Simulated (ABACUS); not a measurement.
# HfSeS (P3m1) in ABACUS: reference runs

Aim: a first look at HfSeS with PBE, on the cell as given and on a disturbed one.

All numbers are computed with ABACUS 3.10.1; they aren't measurements. Logs are shortened: lines on timing, memory, paths and dates and some standing lists are left out, and cuts for length are marked.

## Step 1: Starting point

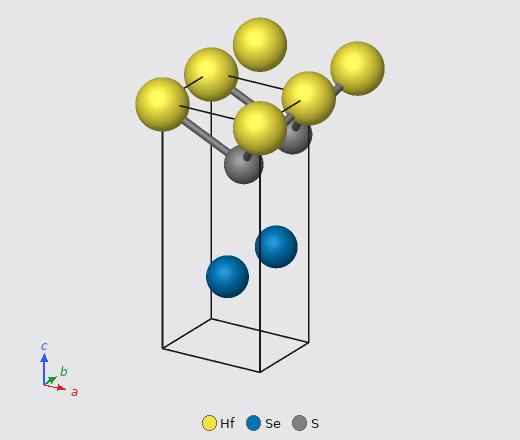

The structure, seen slightly off an axis (hafnium yellow, selenium blue, sulfur grey).

The cell comes from a database or a generator and needn't be the stable form of this composition.

## Step 2: Single point, PBE

Input file INPUT:

```
INPUT_PARAMETERS
suffix              HfSeS
calculation         scf
basis_type          pw
pseudo_dir          ./
symmetry            1
dft_functional      pbe
ecutwfc             87
pseudo_rcut         10
nspin               1
nbands              21
ks_solver           dav
smearing_method     fd
smearing_sigma      0.00367493
scf_thr             1e-08
scf_nmax            100
mixing_type         broyden
mixing_beta         0.7
cal_force           1
cal_stress          1
out_chg             1
out_pot             2
out_elf             1
```

Input file STRU:

```
ATOMIC_SPECIES
Hf 178.4900 Hf.upf
Se 78.9710 Se.upf
S 32.0600 S.upf

LATTICE_CONSTANT
1.8897261246

LATTICE_VECTORS
3.7020407655 0.0000000000 0.0000000000
-1.8510203828 3.2060613488 0.0000000000
0.0000000000 0.0000000000 6.2831612907

ATOMIC_POSITIONS
Direct

Hf
0.0
1
0.0000000000 0.0000000000 0.9881210900 1 1 1

Se
0.0
1
0.3333333333 0.6666666667 0.2424842600 1 1 1

S
0.0
1
0.6666666667 0.3333333333 0.7693946500 1 1 1
```

Input file KPT:

```
K_POINTS
0
Gamma
8 8 5 0 0 0
```

Potentials or basis: PseudoDojo NC SR 0.4.1 PBE standard, plane waves.

On the command line:

```sh
> OMP_NUM_THREADS=1 mpirun -np 4 abacus > log
```

running log:

```text
ABACUS v3.10.1

               Atomic-orbital Based Ab-initio Computation at UStc

 ------------------------------------------------------------------------------------

 READING GENERAL INFORMATION
                           global_out_dir = OUT.HfSeS/
                           global_in_card = INPUT
                               pseudo_dir = ./
                              orbital_dir =
                                    DSIZE = 4
                                    GSIZE = 1

 READING UNITCELL INFORMATION
                                    ntype = 3
                  lattice constant (Bohr) = 1.88973
              lattice constant (Angstrom) = 1

 READING ATOM TYPE 1
                               atom label = Hf
                      L=0, number of zeta = 1
                      L=1, number of zeta = 1
                      L=2, number of zeta = 1
             number of atom for this type = 1

 READING ATOM TYPE 2
                               atom label = Se
                      L=0, number of zeta = 1
                      L=1, number of zeta = 1
                      L=2, number of zeta = 1
             number of atom for this type = 1

 READING ATOM TYPE 3
                               atom label = S
                      L=0, number of zeta = 1
                      L=1, number of zeta = 1
                      L=2, number of zeta = 1
             number of atom for this type = 1

                        TOTAL ATOM NUMBER = 3
DIRECT COORDINATES
    atom                   x                   y                   z     mag                  vx                  vy                  vz
taud_Hf1            0.0000000000        0.0000000000        0.9881210900  0.0000        0.0000000000        0.0000000000        0.0000000000
taud_Se1            0.3333333333        0.6666666667        0.2424842600  0.0000        0.0000000000        0.0000000000        0.0000000000
taud_S1            0.6666666667        0.3333333333        0.7693946500  0.0000        0.0000000000        0.0000000000        0.0000000000

                          Volume (Bohr^3) = 503.255
                             Volume (A^3) = 74.5746

 Lattice vectors: (Cartesian coordinate: in unit of a_0)
             +3.70204                  +0                  +0
             -1.85102            +3.20606                  +0
                   +0                  +0            +6.28316
 Reciprocal vectors: (Cartesian coordinate: in unit of 2 pi/a_0)
            +0.270121           +0.155955                  -0
                   -0           +0.311909                  -0
                   +0                  -0           +0.159156
 The esolver type has been set to : ksdft_pw

                PAO radial cut off (Bohr) = 10

 Read in pseudopotential file is Hf.upf
                     pseudopotential type = NC
          exchange-correlation functional = PBE
                 nonlocal core correction = 1
                        valence electrons = 12
                                     lmax = 3
                           number of zeta = 4
                     number of projectors = 8
                           L of projector = 0
                           L of projector = 0
                           L of projector = 1
                           L of projector = 1
                           L of projector = 2
                           L of projector = 2
                           L of projector = 3
                           L of projector = 3
                PAO radial cut off (Bohr) = 10

 Read in pseudopotential file is Se.upf
                     pseudopotential type = NC
          exchange-correlation functional = PBE
                 nonlocal core correction = 1
                        valence electrons = 16
                                     lmax = 2
                           number of zeta = 3
                     number of projectors = 6
                           L of projector = 0
                           L of projector = 0
                           L of projector = 1
                           L of projector = 1
                           L of projector = 2
                           L of projector = 2
                PAO radial cut off (Bohr) = 10

 Read in pseudopotential file is S.upf
                     pseudopotential type = NC
          exchange-correlation functional = PBE
                 nonlocal core correction = 1
                        valence electrons = 6
                                     lmax = 2
                           number of zeta = 2
                     number of projectors = 6
                           L of projector = 0
                           L of projector = 0
                           L of projector = 1
                           L of projector = 1
                           L of projector = 2
                           L of projector = 2
     initial pseudo atomic orbital number = 23

 SETUP THE ELECTRONS NUMBER
            electron number of element Hf = 12
      total electron number of element Hf = 12
[... 99 lines left out ...]
                             BRAVAIS TYPE = 4
                     BRAVAIS LATTICE NAME = 04. Hexagonal cell
                                    ibrav = 4
                       right hand lattice = 1
(for k-lattice: )
                             BRAVAIS TYPE = 4
                     BRAVAIS LATTICE NAME = 04. Hexagonal cell
                                    ibrav = 4
                       right hand lattice = 1
                        ROTATION MATRICES = 24
                               nkstot_ibz = 40
K-POINTS REDUCTION ACCORDING TO SYMMETRY
     IBZ    DIRECT_X    DIRECT_Y    DIRECT_Z  WEIGHT  ibz2bz
       1  0.00000000  0.00000000  0.00000000  0.0031       0
       2 -0.12500000  0.12500000  0.00000000  0.0187       1
       3 -0.25000000  0.25000000  0.00000000  0.0187       2
       4 -0.37500000  0.37500000  0.00000000  0.0187       3
       5  0.50000000  0.50000000  0.00000000  0.0094       4
       6 -0.12500000  0.25000000  0.00000000  0.0187       9
[... 22 lines left out ...]
      29 -0.37500000  0.37500000  0.40000000  0.0187     131
      30  0.50000000  0.50000000  0.40000000  0.0187     132
[... 10 further k points ...]

                               nkstot now = 40
[... K-POINTS DIRECT COORDINATES: 40 rows ...]

           k-point number in this process = 40
       minimum distributed K point number = 40
[... stars of the k points ...]

[... K-POINTS CARTESIAN COORDINATES: 40 rows ...]

[... K-POINTS DIRECT COORDINATES: 40 rows ...]

 SETUP PLANE WAVES FOR WAVE FUNCTIONS
     energy cutoff for wavefunc (unit:Ry) = 87
              fft grid for wave functions = [ 45, 45, 72 ]
                    number of plane waves = 9255
                         number of sticks = 361

 PARALLEL PW FOR WAVE FUNCTIONS
     PROC   COLUMNS(POT)             PW
        1             91           2315
        2             89           2313
        3             90           2314
        4             91           2313
 --------------- sum -------------------
        4            361           9255

 SETUP NONLOCAL PSEUDOPOTENTIALS IN PLANE WAVE BASIS
 Hf non-local projectors:
 projector 1 L=0
 projector 2 L=0
 projector 3 L=1
 projector 4 L=1
 projector 5 L=2
 projector 6 L=2
 projector 7 L=3
 projector 8 L=3
 Se non-local projectors:
 projector 1 L=0
 projector 2 L=0
 projector 3 L=1
 projector 4 L=1
 projector 5 L=2
 projector 6 L=2
 S non-local projectors:
 projector 1 L=0
 projector 2 L=0
 projector 3 L=1
 projector 4 L=1
 projector 5 L=2
 projector 6 L=2
      TOTAL NUMBER OF NONLOCAL PROJECTORS = 68

 Init Non-Local PseudoPotential table :
 Init Non-Local-Pseudopotential done.

                                     npwx = 1760

 Make real space PAO into reciprocal space.
       max mesh points in Pseudopotential = 1001
     dq(describe PAO in reciprocal space) = 0.01
                                    max q = 1124

 number of pseudo atomic orbitals for Hf is 4
WARNING: norm of atomic wavefunction # 3 of atomic type Hf is 0.999757, renormalized
WARNING: norm of atomic wavefunction # 4 of atomic type Hf is 0.999781, renormalized

 number of pseudo atomic orbitals for Se is 3
WARNING: norm of atomic wavefunction # 3 of atomic type Se is 0.999991, renormalized

 number of pseudo atomic orbitals for S is 2
WARNING: norm of atomic wavefunction # 2 of atomic type S is 0.999996, renormalized

 -------------------------------------------
 SELF-CONSISTENT
 -------------------------------------------
                                 init_chg = atomic

 PW ALGORITHM --------------- ION=   1  ELEC=   1--------------------------------
 Notice: Threshold on eigenvalues was too large.
 hsover_error=0.34 > DRHO=0.17682
 Origin diag ethr = 0.01
 New diag ethr = 0.00052006

 Density error is 0.179362049005
                          Error Threshold = 0.000520059510503
----------------------------------------------------------
     Energy           Rydberg                 eV
----------------------------------------------------------
 E_KohnSham     -377.6420357979      -5138.0834911719
 E_Harris       -376.9612128169      -5128.8204192998
 E_Fermi        0.5856668475         7.9684062556
----------------------------------------------------------
[... 87 lines left out ...]
 Density error is 4.43115084652e-09
                          Error Threshold = 1.39886436557e-10
----------------------------------------------------------
     Energy           Rydberg                 eV
----------------------------------------------------------
 E_KohnSham     -377.6940308051      -5138.7909195374
 E_KS(sigma->0) -377.6940303659      -5138.7909135607
 E_Harris       -377.6932964683      -5138.7809283718
 E_band         -43.5143541012       -592.0431605659
 E_one_elec     -224.0005406607      -3047.6837080668
 E_Hartree      119.4316960585       1624.9515881997
 E_xc           -83.3298145030       -1133.7602905232
 E_Ewald        -189.7953708214      -2582.2984971936
 E_entropy(-TS) -0.0000008786        -0.0000119535
 E_descf        0.0000000000         0.0000000000
 E_exx          0.0000000000         0.0000000000
 E_Fermi        0.6034464950         8.2103107706
----------------------------------------------------------

 charge density convergence is achieved
 final etot is -5138.7909195 eV
 EFERMI = 8.2103107706 eV
The vacuum level is 13.148027752 eV

 STATE ENERGY(eV) AND OCCUPATIONS    NSPIN == 1
 1/40 kpoint (Cartesian) = 0.0000 0.0000 0.0000 (1740 pws)
       1       -54.5942     0.00625000
       2       -38.8499     0.00625000
       3       -38.8499     0.00625000
       4       -38.8373     0.00625000
       5       -38.8373     0.00625000
       6       -38.8290     0.00625000
[... 128 lines left out ...]
      20        10.8891    2.02349e-25
      21        12.5071    1.79017e-39

[... levels at 34 further k points ...]

------------------------------------------------------------------------------------------
 TOTAL-FORCE (eV/Angstrom)
------------------------------------------------------------------------------------------
                       Hf1         0.0000000000         0.0000000000        -0.1118294239
                       Se1         0.0000000000         0.0000000000         0.3164710957
                        S1         0.0000000000         0.0000000000        -0.2046416719
------------------------------------------------------------------------------------------

----------------------------------------------------------------
 TOTAL-STRESS (KBAR)
----------------------------------------------------------------
        14.4727969039         0.0000000002        -0.0000000000
         0.0000000002        14.4727969037        -0.0000000000
        -0.0000000000         0.0000000000        23.7587338325
----------------------------------------------------------------
 TOTAL-PRESSURE: 17.568109 KBAR

 --------------------------------------------
 !FINAL_ETOT_IS -5138.7909195374431874 eV
 --------------------------------------------
```

Wall time 45 s (4 MPI ranks of Intel Xeon Platinum 8259CL at 2.50GHz (Skylake/Cascade Lake), shared host); peak memory 0.44 GiB.

Results:

```yaml
Free_energy: -5138.7909 eV
Pressure: 1.8 GPa
Largest_force: 0.316 eV/Å
Band_gap_on_the_k_mesh: 0.82 eV, indirect (least direct gap 1.65 eV)
```

Forces on the atoms (eV/Å):
```
Hf   0.000  0.000 -0.112
Se   0.000  0.000  0.316
S    0.000  0.000 -0.205
```

Stress tensor (GPa, compression positive):
```
1.45 0.00 0.00
0.00 1.45 0.00
0.00 0.00 2.38
```

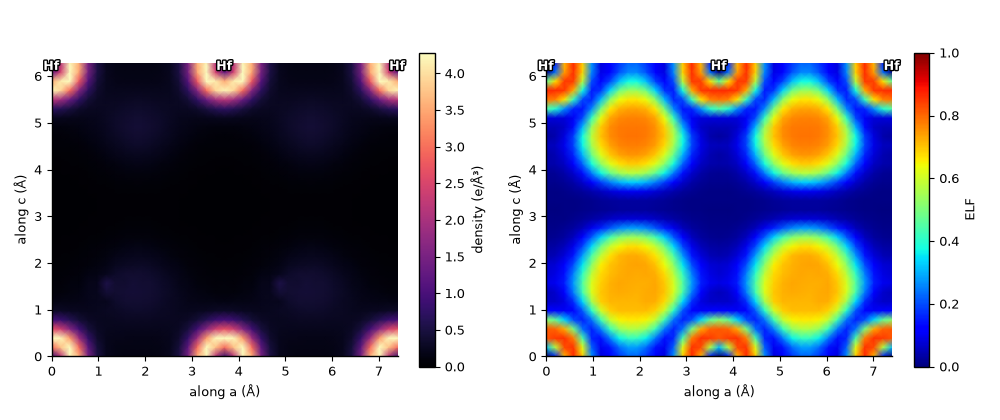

Density (left) and ELF (right) in the ac plane at y = 0.000 (fractional), which holds Hf. Only atoms in the plane are labelled. Both are smooth PAW fields of the valence electrons: close to the nuclei they are not physical.

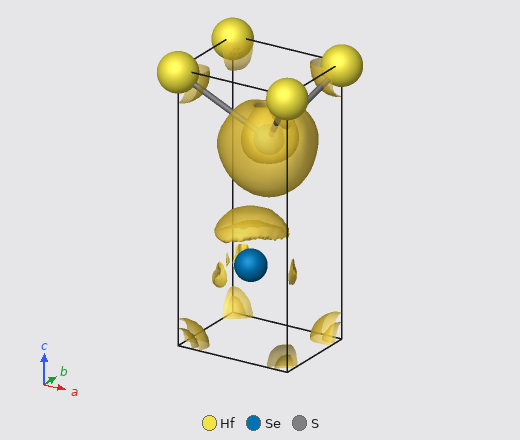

Surface of ELF = 0.80, just under the lower of the main maxima, in one cell; it is cut at the cell's faces.

ELF peaks at 0.91 beside S, off the lines to its neighbours, 0.9 Å from S; 0.86 beside Se, off the lines to its neighbours, 1.1 Å from Se; 0.79 on the Se–Hf line, 1.0 Å from Se.

Caveat: spin-orbit coupling is left out, which moves the levels of the heavy elements; an odd mesh through Γ misses points on the zone boundary, where band edges often lie; this functional lacks dispersion, which binds the layers, so pressure and spacing across them come out too large. A hybrid or GW would open this gap; PBE tends to underestimate it.

## Step 3: Single point, PBE (atoms moved at random, drawn with an rms of 0.05 Å)

Changes to INPUT since step 2:

```diff
@@ -20,4 +20,2 @@
 cal_stress          1
-out_chg             1
-out_pot             2
-out_elf             1
+kpar                4
```

Input file STRU:

```
ATOMIC_SPECIES
Hf 178.4900 Hf.upf
Se 78.9710 Se.upf
S 32.0600 S.upf

LATTICE_CONSTANT
1.8897261246

LATTICE_VECTORS
3.7020407655 0.0000000000 0.0000000000
-1.8510203828 3.2060613488 0.0000000000
0.0000000000 0.0000000000 6.2831612907

ATOMIC_POSITIONS
Direct

Hf
0.0
1
0.0005600000 0.0006900000 0.9848550000 1 1 1

Se
0.0
1
0.3401290000 0.6778200000 0.2472550000 1 1 1

S
0.0
1
0.6858010000 0.3484250000 0.7613690000 1 1 1
```

KPT is that of step 2.

Potentials or basis: PseudoDojo NC SR 0.4.1 PBE standard, plane waves.

On the command line:

```sh
> OMP_NUM_THREADS=1 mpirun -np 4 abacus > log
```

It took 2.6 min on 4 MPI ranks of Intel Xeon Platinum 8259CL at 2.50GHz (Skylake/Cascade Lake), shared host; peak memory 0.96 GiB.

The run converged. Its results:

```
Free energy            : -5138.7866 eV
Pressure               : -0.2 GPa
Largest force          : 0.248 eV/Å
Band gap on the k mesh : 0.67 eV, indirect (least direct gap 1.60 eV)
```

Forces in eV/Å, atoms in the order of the input:
```
Hf   0.072  0.125  0.101
Se   0.090  0.005 -0.231
S   -0.162 -0.131  0.130
```

Stress tensor (GPa, compression positive):
```
-0.26 -0.27  0.79
-0.27  0.11  0.41
 0.79  0.41 -0.36
```

Levels at points of the mesh, in eV from the valence-band top:
```csv
k point,band 15,band 16,band 17,band 18,band 19,band 20
"(0.00, 0.00, 0.00)",-0.38,-0.03,0.00,1.60,1.66,2.05
"(0.50, 0.00, 0.00)",-2.77,-2.01,-1.21,0.85,3.50,3.60
"(0.00, 0.50, 0.00)",-2.65,-2.08,-1.26,0.79,3.47,3.54
"(0.50, 0.50, 0.00)",-2.66,-2.08,-1.23,0.81,3.47,3.55
```

Caveat: spin-orbit coupling is left out, which moves the levels of the heavy elements; an odd mesh through Γ misses points on the zone boundary, where band edges often lie.
